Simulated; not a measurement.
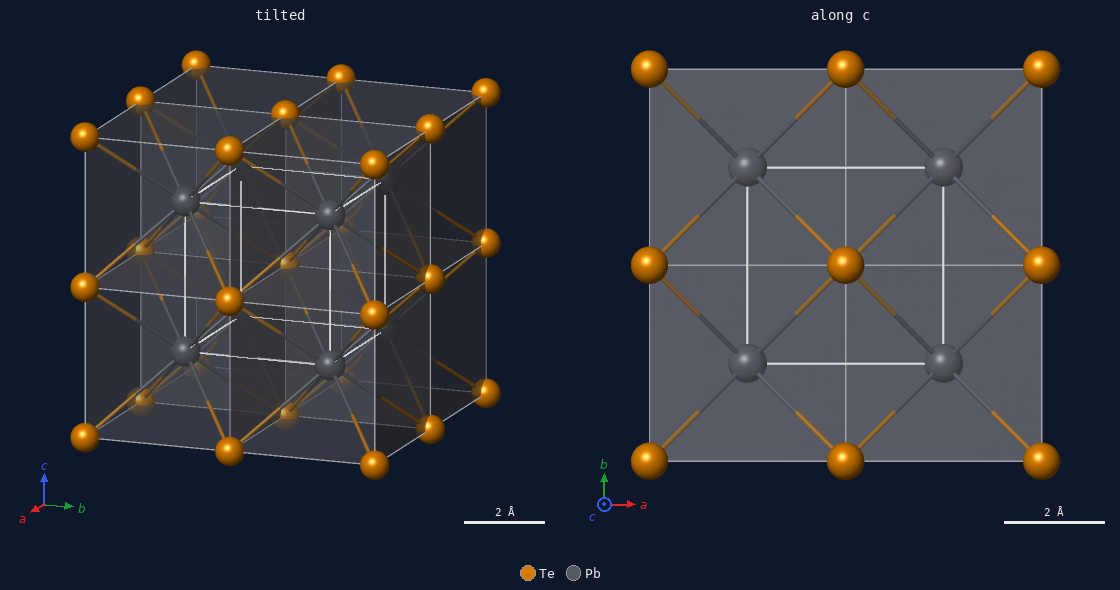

The figure gives a polyhedral picture of the atoms, viewed slightly off an axis and along the c axis. The wireframe shows the conventional unit cell. A few atoms beyond the faces are included. Cell: a = 3.93 Å, b = 3.93 Å, c = 3.93 Å, α = 90.00°, β = 90.00°, γ = 90.00°.

The cell started as a structure listed in the Materials Project. Earlier steps of the study may have refined or changed the cell and positions. It went into a calculation with the program.

**What can be read from this drawing?**

The stoichiometry is TePb. Space group Pm-3m (No. 221), lattice primitive cubic. The prototype is caesium chloride (CsCl, B2) type. The cell holds 2 atoms (1 Te, 1 Pb), Z = 1. The polyhedra are PbTe8 cubes; they share corners, edges and faces. The neighbours of Te are eight Pb in a cubic arrangement at about 3.4 Å. Around each Pb lie eight Te in a cubic arrangement at about 3.4 Å.

Setup: DFT PBE+D3(BJ), scalar-relativistic, plane waves, PAW; a kinetic-energy cutoff of 420 eV, 10×10×10 k-mesh, Gaussian smearing of 0.1 eV, no spin polarisation.

**Is the electronic structure metallic or gapped?**

A metal: bands cross the Fermi level.

**What net charge does each kind of atom have (Bader)?**

Te -0.63 e; Pb +0.63 e.

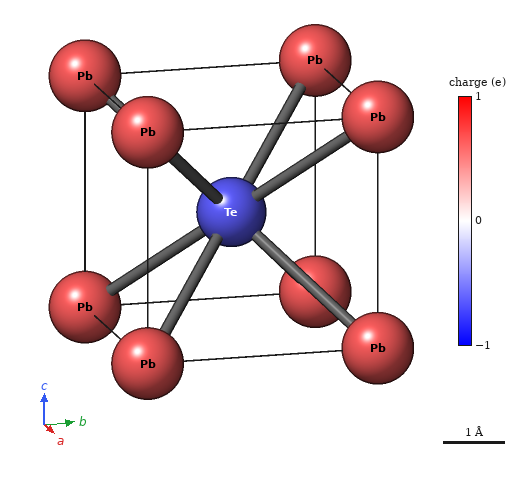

The atoms coloured by those charges. The run's cell of 2 atoms is drawn.

**Do the forces and the stress vanish for this geometry?**

Yes. All forces vanish to within 0.01 eV/Å. The pressure is 0.0 GPa, close to zero.

The PBE+D3(BJ) single point behind this (2 atoms in its input) took 13 s (wall time) on one thread of Intel Xeon 6975P-C (Granite Rapids), with a peak memory of 0.44 GiB. The command was `dft run input.yaml --threads 1 --pin off --max-ram 2560MiB --backend cpu --events-out ev --progress --plain --runs-dir out`. The host was shared, so the time is rough. The program was a development build.
